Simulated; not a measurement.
System: Fe₂Ni.

The calculation's input:

```
crystal:
  lattice:
    - [0.0, 3.264143, 3.264143]
    - [3.264143, 0.0, 3.264143]
    - [3.264143, 3.264143, 0.0]
  atoms:
    - { symbol: Fe, position: [0.125, 0.125, 0.625] }
    - { symbol: Fe, position: [0.125, 0.625, 0.125] }
    - { symbol: Fe, position: [0.625, 0.125, 0.125] }
    - { symbol: Fe, position: [0.125, 0.125, 0.125] }
    - { symbol: Ni, position: [0.75, 0.75, 0.75] }
    - { symbol: Ni, position: [0.5, 0.5, 0.5] }
basis:
  ecutwfc: 420
kpoints:
  mp_grid: { grid: [10, 10, 10] }
hamiltonian:
  xc: pbe
scf:
  occupations: { method: gaussian, width: 0.1 }
  lower_state_search: "off"
output:
  forces: true
  stress: true
  eigenvalues: true
  write_density: true
  write_potential: true
  elf: true
  volumetric_format: npy
```

Run with:

```sh
dft run input.yaml --threads 1 --pin off --max-ram 2560MiB --backend cpu --events-out ev --progress --plain --runs-dir out
```

Below, planes, directions and counts refer to the conventional cell (a = 6.53 Å, b = 6.53 Å, c = 6.53 Å, α = 90.00°, β = 90.00°, γ = 90.00°).

Space group Fd-3m; a structure from a database of computed crystals, not necessarily the ambient phase; computed pressure about −9 GPa in this cell; computed without spin polarisation.

Theory: DFT PBE, scalar-relativistic, plane waves, PAW.

Q: What will maps of the valence pseudo-density and electron localisation function show?

A: Fe–Fe (2.31 Å): ρ is about 0.48 e/Å³ halfway; the ELF is about 0.25 at the midpoint (no localised pair shows between them).
Fe–Ni (2.71 Å): ρ at the midpoint is about 0.25 e/Å³; the ELF is about 0.30 at the midpoint: no localised pair shows between them.

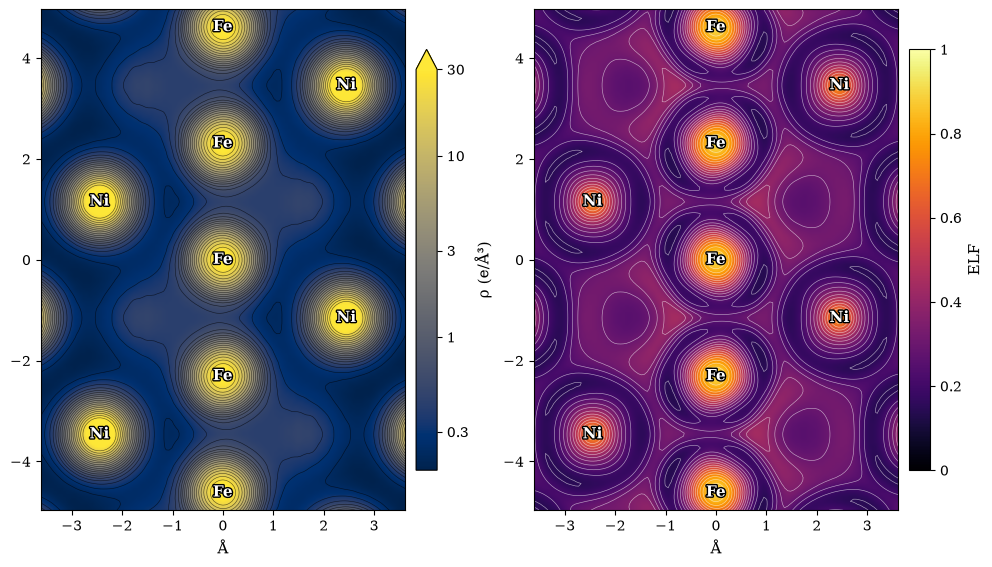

Computed valence pseudo-density and electron localisation function on the (101) plane of the conventional cell, in this order. 

Core electrons are frozen (PAW), and the valence fields are smoothed inside the atomic spheres.

Cost: the PBE single point behind this (6 atoms in its input) took 19 s of wall time on one thread of Arm Neoverse V1, with a peak memory of 0.39 GiB. The host was shared, so the time is rough. The program was a development build.
